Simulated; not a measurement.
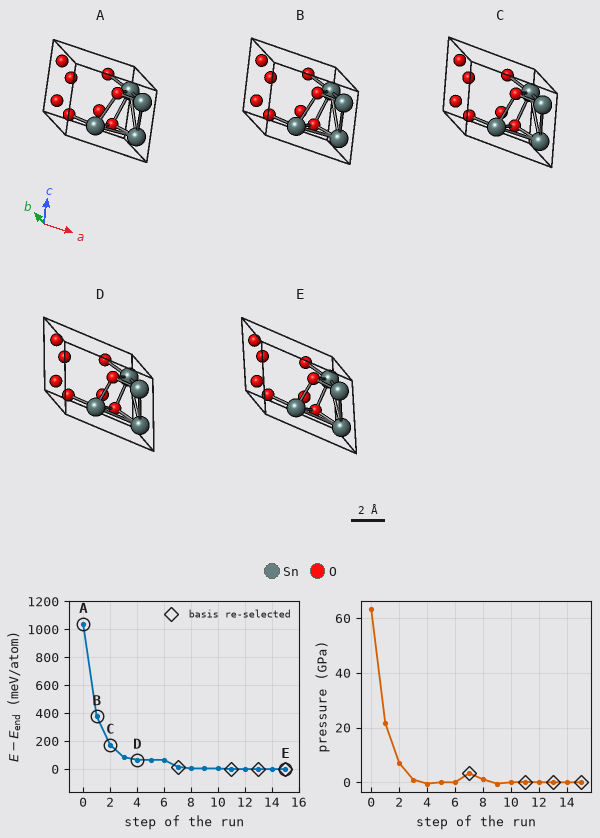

Frames of a relaxation of crystalline SnO2 (set up in P1), marked on the history of the run. A ball-and-stick model of the cell of the calculation, reduced to other axes, seen slightly off an axis. Lengths and directions refer to the drawn axes.

Case: all atoms moved at random, sigma 0.05 Å for each component, cell strained at random, sigma 0.1; relaxed back.

Theory: DFT LDA, scalar-relativistic, plane waves, PAW.

The input:
```yaml
crystal:
  lattice:
    - [-0.4298250704, 3.5007675231, 4.6702874244]
    - [3.8900546293, -0.4351952253, 4.6756575793]
    - [3.9405102233, 3.556593272, -0.4856508193]
  atoms:
    - { symbol: Sn, position: [0.1159767925, 0.1157904242, 0.6300628749] }
    - { symbol: Sn, position: [0.6247706108, 0.1297862948, 0.1108851188] }
    - { symbol: Sn, position: [0.1226526216, 0.6201931762, 0.1279915127] }
    - { symbol: Sn, position: [0.1222117159, 0.1421524846, 0.1204785223] }
    - { symbol: O, position: [0.8892185114, 0.888630184, 0.8965343566] }
    - { symbol: O, position: [0.8867941863, 0.331046379, 0.8925158284] }
    - { symbol: O, position: [0.8964350066, 0.9076834495, 0.3278506346] }
    - { symbol: O, position: [0.3184308715, 0.9040556893, 0.8856289865] }
    - { symbol: O, position: [0.9253211257, 0.3509741029, 0.3640793478] }
    - { symbol: O, position: [0.3769416685, 0.3384912281, 0.9292090973] }
    - { symbol: O, position: [0.3471945445, 0.9275387359, 0.3626308553] }
    - { symbol: O, position: [0.3740523447, 0.3436578515, 0.3521328648] }
basis:
  ecutwfc: 420
kpoints:
  mp_grid: { grid: [4, 4, 4] }
hamiltonian:
  xc: lda
scf:
  occupations: { method: gaussian, width: 0.05 }
output:
  forces: true
  stress: true
  eigenvalues: true
  write_density: true
  write_potential: true
  elf: true
  volumetric_format: npy
relax:
  adjacent_minimum: "off"
  f_tol: 0.01
  max_steps: 80
  cell: { stress_tol: 0.1 }
```

Launched with:
```bash
dft run input.yaml --threads 2 --pin off --max-ram 5120MiB --backend cpu --events-out ev --progress --plain --runs-dir out
```

Q: What happens along the run?

A: The largest move relative to the cell is that of O7, 0.13 Å along [0 −2 −3]. Largest moves by element: O 0.13 Å, Sn 0.09 Å. Cell: a 5.330 → 6.266 Å (+17.5 %), b 5.844 → 6.266 Å (+7.2 %), c 5.852 → 6.266 Å (+7.1 %), α 117.2° → 120.0°, β 105.8° → 120.0°, γ 95.6° → 90.0°. Volume +15.4 %. Among the contacts that change: Sn1–Sn4 2.655 → 3.133 Å, Sn2–O10 1.620 → 2.085 Å, Sn1–Sn4 (another image) 2.686 → 3.133 Å, Sn1–O8 1.721 → 2.085 Å. Bond angles that change, for instance: Sn1–O11–Sn2 107.7° → 97.4°, Sn2–O11–Sn4 87.3° → 97.4°, Sn3–O10–Sn4 87.9° → 97.4°. The space group (tolerance 0.01 Å) goes from P1 (No. 1) to Fd-3m (No. 227). After 11 accepted moves (15 points after the start) the energy has fallen by 1039 meV per atom. The largest force component goes from 18 to 0.0032 eV/Å. Pressure: 63.21 GPa at the start and 0.00 GPa at the end. At 4 points the geometry stayed and the basis and grid were re-selected for the new cell (energy shift of 49.1 meV per atom at most each time). Energy changes below include the shifts from bases selected anew. From step 0 to 1: O10 moves most (0.10 Å), volume +7.5 %, energy −661 meV per atom. From step 1 to 2: O10 moves most (0.06 Å), volume +3.4 %, energy −203 meV per atom. From step 2 to 4: O7 moves most (0.10 Å), volume +0.7 %, energy −108 meV per atom. From step 4 to 15: O7 moves most (0.08 Å), volume +3.1 %, energy −66.7 meV per atom.

The LDA cell relaxation behind this (12 atoms in its input) needed 4.7 min of wall time on 2 threads of Intel Xeon Platinum 8488C (Sapphire Rapids), with a peak memory of 0.68 GiB. The host was shared, so the time is rough. The program was a development build.
